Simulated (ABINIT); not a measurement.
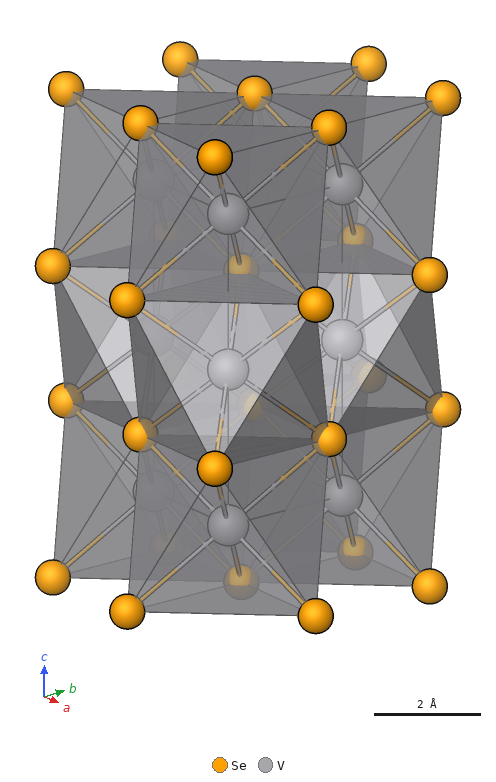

Figure 1. The input geometry (polyhedral view of the cell of the calculation, seen slightly off an axis; polyhedra are completed across the faces of the cell).

**VSe: single-point calculation**

VSe (P6₃/mmc, 4 atoms in the cell), computed with Kohn-Sham DFT of a periodic cell, LDA, JTH PAW LDA v2.0, spin-polarised (ABINIT 10.8.3).

The structure derives from an entry of the Crystallography Open Database.

### Log
```
.Version 10.8.3 of ABINIT
 Symmetries : space group P6_3/m m c (#194); Bravais hP (primitive hexag.)
================================================================================
 Values of the parameters that define the memory need of the present run
     intxc =       0    ionmov =       0      iscf =      17    lmnmax =      18
     lnmax =       6     mgfft =      40  mpssoang =       3    mqgrid =    3001
     natom =       4  nloc_mem =       2    nspden =       2   nspinor =       1
    nsppol =       2      nsym =      24    n1xccc =       1    ntypat =       2
    occopt =       4   xclevel =       1
       mpw =        1272          nfft =       23040          nkpt =          36
Pmy_natom=         1
 PAW method is used; the additional fine FFT grid is defined by:
   mgfftf=        60    nfftf =     77760
================================================================================
================================================================================

--------------------------------------------------------------------------------
------------- Echo of variables that govern the present computation ------------
--------------------------------------------------------------------------------
 -outvars: echo values of preprocessed input variables --------
            acell      1.8897261259E+00  1.8897261259E+00  1.8897261259E+00 Bohr
              amu      7.89600000E+01  5.09415000E+01
             ecut      1.50000000E+01 Hartree
           enunit           1
              ixc           7
         kptrlatt        9    0    0      0    9    0      0    0    5
          kptrlen      5.66161947E+01
            natom           4
            nband          24
            ngfft          24      24      40
          ngfftdg          36      36      60
             nkpt          36
           nspden           2
           nsppol           2
            nstep         100
             nsym          24
           ntypat           2
           occopt           4
        pawecutdg      3.00000000E+01 Hartree
           prtden           0
        prtebands           0
           prteig           0
            prtwf           0
            rprim      3.5820000000E+00  0.0000000000E+00  0.0000000000E+00
                      -1.7910000000E+00  3.1021029964E+00  0.0000000000E+00
                       0.0000000000E+00  0.0000000000E+00  5.9920000000E+00
          spgroup         194
           spinat      0.0000000000E+00  0.0000000000E+00  0.0000000000E+00
                       0.0000000000E+00  0.0000000000E+00  0.0000000000E+00
                       0.0000000000E+00  0.0000000000E+00  2.0000000000E+00
                       0.0000000000E+00  0.0000000000E+00  2.0000000000E+00
           tolvrs      1.00000000E-09
           tsmear      1.83746611E-03 Hartree
            typat      1  1  2  2
           useylm           1
           xangst      1.7910000000E+00  1.0340343321E+00  4.4940000000E+00
                       8.4375539712E-17  2.0680686643E+00  1.4980000000E+00
                       0.0000000000E+00  0.0000000000E+00  2.9960000000E+00
                       0.0000000000E+00  0.0000000000E+00  0.0000000000E+00
            xcart      3.3844994915E+00  1.9540416925E+00  8.4924292098E+00
                       1.5944666178E-16  3.9080833850E+00  2.8308097366E+00
                       0.0000000000E+00  0.0000000000E+00  5.6616194732E+00
                       0.0000000000E+00  0.0000000000E+00  0.0000000000E+00
             xred      6.6666666667E-01  3.3333333333E-01  7.5000000000E-01
                       3.3333333333E-01  6.6666666667E-01  2.5000000000E-01
                       0.0000000000E+00  0.0000000000E+00  5.0000000000E-01
                       0.0000000000E+00  0.0000000000E+00  0.0000000000E+00
            znucl       34.00000   23.00000

================================================================================

 chkinp: Checking input parameters for consistency.

================================================================================
== DATASET  1 ==================================================================

--- !DatasetInfo
iteration_state: {dtset: 1, }
dimensions: {natom: 4, nkpt: 36, mband: 24, nsppol: 2, nspinor: 1, nspden: 2, mpw: 1272, }
cutoff_energies: {ecut:  15.0, pawecutdg:  30.0, }
electrons: {nelect:   3.80000000E+01, charge:   0.00000000E+00, occopt:   4.00000000E+00, tsmear:   1.83746611E-03, }
meta: {optdriver: 0, ionmov: 0, optcell: 0, iscf: 17, paral_kgb: 0, }
...

 Exchange-correlation functional for the present dataset will be:
  LDA: Perdew-Wang 92 LSD fit to Ceperley-Alder data - ixc=7
  J.P.Perdew and Y.Wang, PRB 45, 13244 (1992)

 Real(R)+Recip(G) space primitive vectors, cartesian coordinates (Bohr,Bohr^-1):
 R(1)=  6.7689990  0.0000000  0.0000000  G(1)=  0.1477323  0.0852933  0.0000000
 R(2)= -3.3844995  5.8621251  0.0000000  G(2)=  0.0000000  0.1705866  0.0000000
 R(3)=  0.0000000  0.0000000 11.3232389  G(3)=  0.0000000  0.0000000  0.0883140
 Unit cell volume ucvol=  4.4931426E+02 bohr^3
 Angles (23,13,12)=  9.00000000E+01  9.00000000E+01  1.20000000E+02 degrees

 Coarse grid specifications (used for wave-functions):

 getcut: wavevector=  0.0000  0.0000  0.0000  ngfft=  24  24  40
         ecut(hartree)=     15.000   => boxcut(ratio)=   2.02618

 Fine grid specifications (used for densities):

 getcut: wavevector=  0.0000  0.0000  0.0000  ngfft=  36  36  60
         ecut(hartree)=     30.000   => boxcut(ratio)=   2.14909

--- Pseudopotential description ------------------------------------------------
- pspini: atom type   1  psp file is ./Se.LDA_PW-JTH.xml
 Pseudopotential format is: paw10
 basis_size (lnmax)=  4 (lmn_size=  8), orbitals=   0   0   1   1
 Spheres core radius: rc_sph= 2.21132333
 Shapefunction is BESSEL type: shapef(r,l)=aa(1,l)*jl(q(1,l)*r)+aa(2,l)*jl(q(2,l)*r)
 Radius for shape functions =  2.00656599
 Compensation charge density is not taken into account in XC energy/potential

- pspini: atom type   2  psp file is ./V.LDA_PW-JTH.xml
 Pseudopotential format is: paw10
 basis_size (lnmax)=  6 (lmn_size= 18), orbitals=   0   0   1   1   2   2
 Spheres core radius: rc_sph= 2.21062609
 Shapefunction is BESSEL type: shapef(r,l)=aa(1,l)*jl(q(1,l)*r)+aa(2,l)*jl(q(2,l)*r)
 Radius for shape functions =  2.01138968
 Compensation charge density is not taken into account in XC energy/potential

   3.98551218E+03                                ecore*ucvol(ha*bohr**3)
--------------------------------------------------------------------------------

================================================================================

--- !BeginCycle
iteration_state: {dtset: 1, }
solver: {iscf: 17, nstep: 100, nline: 4, wfoptalg: 10, }
tolerances: {tolvrs: 1.00E-09, }
...

     iter   Etot(hartree)      deltaE(h)  residm     nres2   difmagsph maxmagsph
 ETOT  1  -163.34770693207    -1.633E+02 1.369E+00 5.660E+00 1.291E+00 1.291E+00
 ETOT  2  -163.74493232341    -3.972E-01 2.942E-02 1.470E+00 2.821E-02 1.319E+00
 ETOT  3  -163.75099596524    -6.064E-03 1.414E-02 1.536E+00 9.985E-02 1.419E+00
 ETOT  4  -163.74881730698     2.179E-03 2.655E-03 4.821E-01 9.512E-02 1.324E+00
 ETOT  5  -163.74859727830     2.200E-04 1.893E-03 7.418E-03 2.038E-02 1.344E+00
 ETOT  6  -163.74864890324    -5.162E-05 8.850E-04 2.731E-03 3.329E-03 1.341E+00
 ETOT  7  -163.74866787897    -1.898E-05 4.445E-04 4.430E-04 2.447E-03 1.339E+00
 ETOT  8  -163.74867171793    -3.839E-06 6.394E-04 6.226E-05 1.222E-03 1.337E+00
 ETOT  9  -163.74867204480    -3.269E-07 1.676E-04 5.507E-06 1.932E-04 1.337E+00
 ETOT 10  -163.74867211193    -6.713E-08 9.774E-05 4.081E-07 3.006E-04 1.337E+00
 ETOT 11  -163.74867211401    -2.076E-09 5.808E-05 4.075E-08 2.845E-05 1.337E+00
 ETOT 12  -163.74867211444    -4.315E-10 6.200E-05 1.379E-08 1.108E-05 1.337E+00
 ETOT 13  -163.74867211452    -8.512E-11 2.198E-05 1.009E-09 4.495E-06 1.337E+00
 ETOT 14  -163.74867211454    -1.168E-11 4.498E-05 1.738E-10 1.915E-06 1.337E+00

 At SCF step   14       nres2   =  1.74E-10 < tolvrs=  1.00E-09 =>converged.

 Cartesian components of stress tensor (hartree/bohr^3)
  sigma(1 1)=  2.31853428E-04  sigma(3 2)=  0.00000000E+00
  sigma(2 2)=  2.31853427E-04  sigma(3 1)=  0.00000000E+00
  sigma(3 3)=  2.80653086E-04  sigma(2 1)=  0.00000000E+00

--- !ResultsGS
iteration_state: {dtset: 1, }
comment   : Summary of ground state results
lattice_vectors:
- [  6.7689990,   0.0000000,   0.0000000, ]
- [ -3.3844995,   5.8621251,   0.0000000, ]
- [  0.0000000,   0.0000000,  11.3232389, ]
lattice_lengths: [   6.76900,    6.76900,   11.32324, ]
lattice_angles: [ 90.000,  90.000, 120.000, ] # degrees, (23, 13, 12)
lattice_volume:   4.4931426E+02
convergence: {deltae: -1.168E-11, res2:  1.738E-10, residm:  4.498E-05, diffor: null, }
etotal    :  -1.63748672E+02
entropy   :   0.00000000E+00
fermie    :   2.38357541E-01
cartesian_stress_tensor: # hartree/bohr^3
- [  2.31853428E-04,   0.00000000E+00,   0.00000000E+00, ]
- [  0.00000000E+00,   2.31853427E-04,   0.00000000E+00, ]
- [  0.00000000E+00,   0.00000000E+00,   2.80653086E-04, ]
pressure_GPa:  -7.2999E+00
xred      :
- [  6.6667E-01,   3.3333E-01,   7.5000E-01, Se]
- [  3.3333E-01,   6.6667E-01,   2.5000E-01, Se]
- [  0.0000E+00,   0.0000E+00,   5.0000E-01,  V]
- [  0.0000E+00,   0.0000E+00,   0.0000E+00,  V]
cartesian_forces: # hartree/bohr
- [ -0.00000000E+00,   9.18658400E-29,  -0.00000000E+00, ]
- [ -0.00000000E+00,  -9.18658400E-29,  -0.00000000E+00, ]
- [ -0.00000000E+00,  -0.00000000E+00,  -0.00000000E+00, ]
- [ -0.00000000E+00,  -0.00000000E+00,  -0.00000000E+00, ]
force_length_stats: {min:   0.00000000E+00, max:   9.18658400E-29, mean:   4.59329200E-29, }
...

 Integrated electronic and magnetization densities in atomic spheres:
 ------------------------------------------------------------------------------------------------------------
 Radius=ratsph(iatom), smearing ratsm=  0.0000. Diff(up-dn)=approximate z local magnetic moment.
    Atom    Radius    up_density   dn_density  Total(up+dn)  Diff(up-dn)
    1 Se   2.21132     2.035248     2.050286      4.085534    -0.015038
    2 Se   2.21132     2.035248     2.050286      4.085534    -0.015038
    3  V   2.21063     6.269921     4.933004     11.202925     1.336918
    4  V   2.21063     6.269921     4.933004     11.202925     1.336918
 ------------------------------------------------------------------------------------------------------------
  Sum:                16.610338    13.966579     30.576917     2.643760
 Total magnetization (from the atomic spheres):                2.643760
 Total magnetization (exact up - dn):                          3.096822

================================================================================

 ----iterations are completed or convergence reached----

 Mean square residual over all n,k,spin=   54.345E-09; max=  44.979E-06
 reduced coordinates (array xred) for    4 atoms
       0.666666666667      0.333333333333      0.750000000000
       0.333333333333      0.666666666667      0.250000000000
       0.000000000000      0.000000000000      0.500000000000
       0.000000000000      0.000000000000      0.000000000000
 rms dE/dt=  2.1985E-28; max dE/dt=  5.3853E-28; dE/dt below (all hartree)
    1       0.000000000000     -0.000000000000      0.000000000000
    2       0.000000000000      0.000000000000      0.000000000000
    3       0.000000000000      0.000000000000      0.000000000000
    4       0.000000000000      0.000000000000      0.000000000000

 cartesian coordinates (angstrom) at end:
    1      1.79100000000000     1.03403433213333     4.49400000000000
    2      0.00000000000000     2.06806866426667     1.49800000000000
    3      0.00000000000000     0.00000000000000     2.99600000000000
    4      0.00000000000000     0.00000000000000     0.00000000000000

 cartesian forces (hartree/bohr) at end:
    1     -0.00000000000000     0.00000000000000    -0.00000000000000
    2     -0.00000000000000    -0.00000000000000    -0.00000000000000
    3     -0.00000000000000    -0.00000000000000    -0.00000000000000
    4     -0.00000000000000    -0.00000000000000    -0.00000000000000
 frms,max,avg= 3.7504072E-29 9.1865840E-29   0.000E+00  0.000E+00  0.000E+00 h/b

 cartesian forces (eV/Angstrom) at end:
    1     -0.00000000000000     0.00000000000000    -0.00000000000000
    2     -0.00000000000000    -0.00000000000000    -0.00000000000000
    3     -0.00000000000000    -0.00000000000000    -0.00000000000000
    4     -0.00000000000000    -0.00000000000000    -0.00000000000000
 frms,max,avg= 1.9285369E-27 4.7239314E-27   0.000E+00  0.000E+00  0.000E+00 e/A
 length scales=  1.889726125908  1.889726125908  1.889726125908 bohr
              =  1.000000000000  1.000000000000  1.000000000000 angstroms
 Fermi (or HOMO) energy (eV) =   6.48604   Average Vxc (eV)= -11.65532
 Eigenvalues (   eV  ) for nkpt=  36  k points, SPIN UP:
 kpt#   1, nband= 24, wtk=  0.00247, kpt=  0.0000  0.0000  0.0000 (reduced coord)
 -57.94577  -57.92863  -32.21767  -32.15827  -32.15827  -32.13868  -32.13868  -32.03318
  -9.46053   -7.89673   -1.27154    1.93933    1.93933    4.04718    4.59085    4.80469
   4.80469    5.07036    5.07036    5.24621    5.24621    6.54656    6.54656    7.86948
 prteigrs : prtvol=0 or 1, do not print more k-points.

 Eigenvalues (   eV  ) for nkpt=  36  k points, SPIN DOWN:
 kpt#   1, nband= 24, wtk=  0.00247, kpt=  0.0000  0.0000  0.0000 (reduced coord)
 -56.62242  -56.60412  -31.13815  -30.94230  -30.75922  -30.75922  -30.73785  -30.73785
  -9.36302   -7.84665   -0.99673    2.32516    2.32516    4.66600    4.78384    4.87873
   4.87873    6.16491    6.16491    6.28481    6.28481    7.77208    7.77208    8.85049
 prteigrs : prtvol=0 or 1, do not print more k-points.

--- !EnergyTerms
iteration_state     : {dtset: 1, }
comment             : Components of total free energy in Hartree
kinetic             :  2.66421356280773E+01
hartree             :  3.99234711953122E+01
xc                  : -2.01982505218528E+01
Ewald energy        : -1.14019001989533E+02
psp_core            :  8.87021075539753E+00
local_psp           : -1.16928732028132E+02
PAW spherical_terms :  1.19614715123503E+01
internal            : -1.63748695448380E+02
'-kT*entropy'       :  2.18648256510235E-05
total_energy        : -1.63748673583555E+02
total_energy_eV     : -4.45582840414918E+03
...

--- !EnergyTermsDC
iteration_state     : {dtset: 1, }
comment             : '"Double-counting" decomposition of free energy'
band_energy         : -2.15682190866392E+01
Ewald energy        : -1.14019001989533E+02
psp_core            :  8.87021075539753E+00
xc_dc               : -4.32723343996651E+01
PAW spherical_terms :  6.24065074107815E+00
internal            : -1.63748693979362E+02
'-kT*entropy'       :  2.18648256510235E-05
total_energy_dc     : -1.63748672114536E+02
total_energy_dc_eV  : -4.45582836417515E+03
...

--- !EnergyTermsWithPAWCore
iteration_state     : {dtset: 1, }
comment             : 'Components of total free energy, including PAW core contributions'
Total energy        : -6.74876584390766E+03
Total energy DC     : -6.74876584243864E+03
Total energy (eV)   : -1.83643274062255E+05
Total energy DC (eV): -1.83643274022281E+05
...

 Cartesian components of stress tensor (hartree/bohr^3)
  sigma(1 1)=  2.31853428E-04  sigma(3 2)=  0.00000000E+00
  sigma(2 2)=  2.31853427E-04  sigma(3 1)=  0.00000000E+00
  sigma(3 3)=  2.80653086E-04  sigma(2 1)=  0.00000000E+00

-Cartesian components of stress tensor (GPa)         [Pressure= -7.2999E+00 GPa]
- sigma(1 1)=  6.82136336E+00  sigma(3 2)=  0.00000000E+00
- sigma(2 2)=  6.82136334E+00  sigma(3 1)=  0.00000000E+00
- sigma(3 3)=  8.25709888E+00  sigma(2 1)=  0.00000000E+00

== END DATASET(S) ==============================================================
================================================================================

 -outvars: echo values of variables after computation  --------
            acell      1.8897261259E+00  1.8897261259E+00  1.8897261259E+00 Bohr
           etotal     -1.6374867211E+02
            fcart     -0.0000000000E+00  9.1865840033E-29 -0.0000000000E+00
                      -0.0000000000E+00 -9.1865840033E-29 -0.0000000000E+00
                      -0.0000000000E+00 -0.0000000000E+00 -0.0000000000E+00
                      -0.0000000000E+00 -0.0000000000E+00 -0.0000000000E+00
            rprim      3.5820000000E+00  0.0000000000E+00  0.0000000000E+00
                      -1.7910000000E+00  3.1021029964E+00  0.0000000000E+00
                       0.0000000000E+00  0.0000000000E+00  5.9920000000E+00
           strten      2.3185342794E-04  2.3185342737E-04  2.8065308639E-04
                       0.0000000000E+00  0.0000000000E+00  0.0000000000E+00
           xangst      1.7910000000E+00  1.0340343321E+00  4.4940000000E+00
                       8.4375539712E-17  2.0680686643E+00  1.4980000000E+00
                       0.0000000000E+00  0.0000000000E+00  2.9960000000E+00
                       0.0000000000E+00  0.0000000000E+00  0.0000000000E+00
             xred      6.6666666667E-01  3.3333333333E-01  7.5000000000E-01
                       3.3333333333E-01  6.6666666667E-01  2.5000000000E-01
                       0.0000000000E+00  0.0000000000E+00  5.0000000000E-01
                       0.0000000000E+00  0.0000000000E+00  0.0000000000E+00
 Calculation completed.
```

The run was set up as follows.

### Input file
```
pp_dirpath "./"
pseudos "Se.LDA_PW-JTH.xml, V.LDA_PW-JTH.xml"

acell 3*1.0 Angstrom
rprim
     3.5820000000     0.0000000000     0.0000000000
    -1.7910000000     3.1021029964     0.0000000000
     0.0000000000     0.0000000000     5.9920000000
ntypat 2
znucl 34 23
natom 4
typat 1 1 2 2
xred
     0.6666666667     0.3333333333     0.7500000000
     0.3333333333     0.6666666667     0.2500000000
     0.0000000000     0.0000000000     0.5000000000
     0.0000000000     0.0000000000     0.0000000000

ecut 15.0
pawecutdg 30.0

kptopt 1
ngkpt 9 9 5
nshiftk 1
shiftk 0.0 0.0 0.0

ixc 7

nband 24
occopt 4
tsmear 0.05 eV

nsppol 2
spinat
     0.0000000000     0.0000000000     0.0000000000
     0.0000000000     0.0000000000     0.0000000000
     0.0000000000     0.0000000000     2.0000000000
     0.0000000000     0.0000000000     2.0000000000

nstep 100
tolvrs 1.0e-9

iomode 3
prtwf 0
prtden 0
prteig 0
prtebands 0
enunit 1
```

Command:
```bash
mpirun --bind-to none -np 8 abinit run.abi > log 2>&1
```

### Results in brief

```json
{"quantity": "outcome", "value": "converged"}
{"quantity": "space group (tolerance 0.01 Å)", "value": "P6₃/mmc (194)"}
{"quantity": "electrons treated", "value": "38"}
{"quantity": "free energy", "value": "−4455.8284 eV"}
{"quantity": "Fermi energy", "value": "6.486 eV"}
{"quantity": "gap on the k-point mesh", "value": "none (metallic)"}
{"quantity": "net moment of the cell", "value": "3.10 μB"}
{"quantity": "pressure", "value": "−7.30 GPa"}
{"quantity": "largest force (length of the vector)", "value": "under 0.001 eV/Å"}
{"quantity": "hardware", "value": "8 threads of Arm Neoverse N1, 90 GiB of memory available, host not shared"}
{"quantity": "wall time", "value": "20 s (CPU time 2.7 min)"}
{"quantity": "peak memory", "value": "0.72 GiB"}
```

### Remarks

The cell is under a tension of 7.3 GPa at this level, so it is not at its volume of zero pressure.
